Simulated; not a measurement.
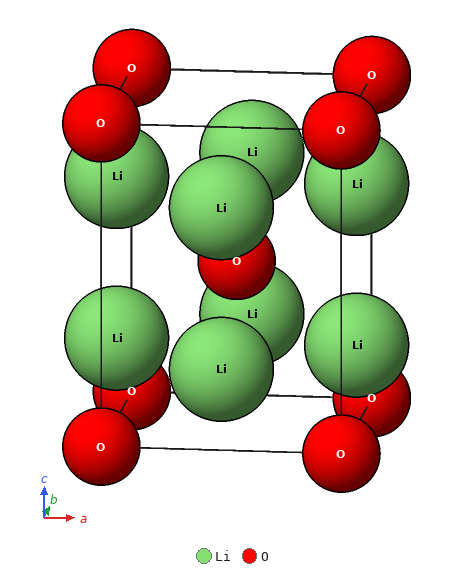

Structure drawing (spheres-only), viewed from a general direction. Atoms at the boundary of the conventional unit cell (the box) are drawn once for each face, edge or corner they touch.

Li2O, space group I4/mmm (No. 139), a = 3.37 Å, b = 3.37 Å, c = 4.63 Å, α = 90.00°, β = 90.00°, γ = 90.00°.

All computed values are from DFT PBE, scalar-relativistic, plane waves, PAW. Settings: plane waves up to 420 eV, k-points about 0.29 Å⁻¹ apart, Gaussian smearing of 0.05 eV, no spin polarisation.

> Does it come out as a metal, or with a gap?

An insulator at this level, with a gap of 4.76 eV on the k-mesh (the true edges may lie between mesh points, so the gap can be somewhat smaller).

> What is the pressure at this volume?

The computed pressure is -4.2 GPa (stretched: it would shrink). The stress isn't hydrostatic: its largest component is 5.9 GPa in size.

The cell started as a structure as deposited in the Crystallography Open Database. The cell was then strained or its atoms displaced on purpose. It was run through an electronic-structure code as a DFT input.

At this level of theory the cell isn't at rest (stretched, at -4 GPa), so its distances can differ from those at equilibrium, the more so the softer the solid.

Time and hardware: the PBE single point behind this (3 atoms in its input) took 1.2 s of wall time on one thread (processor not recorded). The program was a development build.
